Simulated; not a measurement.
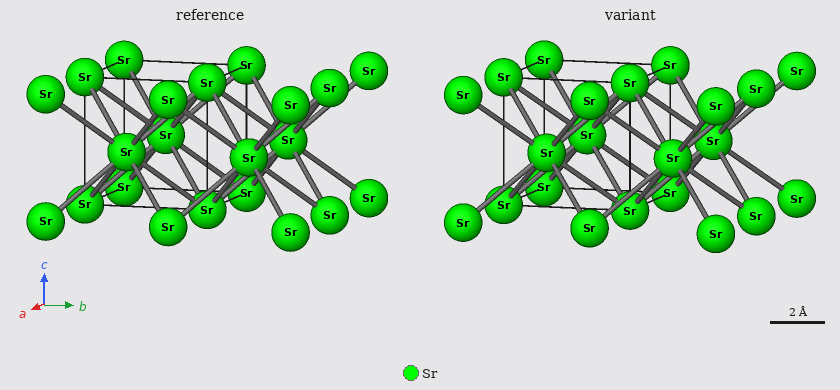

Left: a symmetric starting cell of Sr. Right: the same structure after one change, at the same scale. Style: ball-and-stick. Shown: the conventional cell (2 times the calculation's cell), repeated 2 × 2 × 1 with one cell outlined, slightly off an axis. Lengths and directions refer to the drawn axes.

All numbers below come from DFT PBE, scalar-relativistic, plane waves, PAW. Set-up: plane-wave cutoff 420 eV; k-point mesh 10 × 10 × 10; occupations gaussian; smearing width 0.1 eV; no spin polarisation.

Q: What distinguishes the right structure from the left one?

A: The cell is strained by +0.2 % along c and +3.2 % across it (volume +6.7 %), the atoms keeping their fractional coordinates. No relaxation follows. The starting cell wasn't computed here and needn't be at equilibrium, so the pressure needn't be due to the change alone.

Q: And its effect?

A: The pressure is −1.1 GPa (not all of it need come from the change, since the unchanged cell can be under pressure at this level too). All forces vanish by symmetry. Some distances before and after: Sr–Sr 4.200 → 4.292 Å. The space group (tolerance 0.01 Å) goes from Im-3m (No. 229) to I4/mmm (No. 139).

Timing: the PBE single point behind this took 4.8 s of wall time on one thread (processor not recorded). The program was a development build.
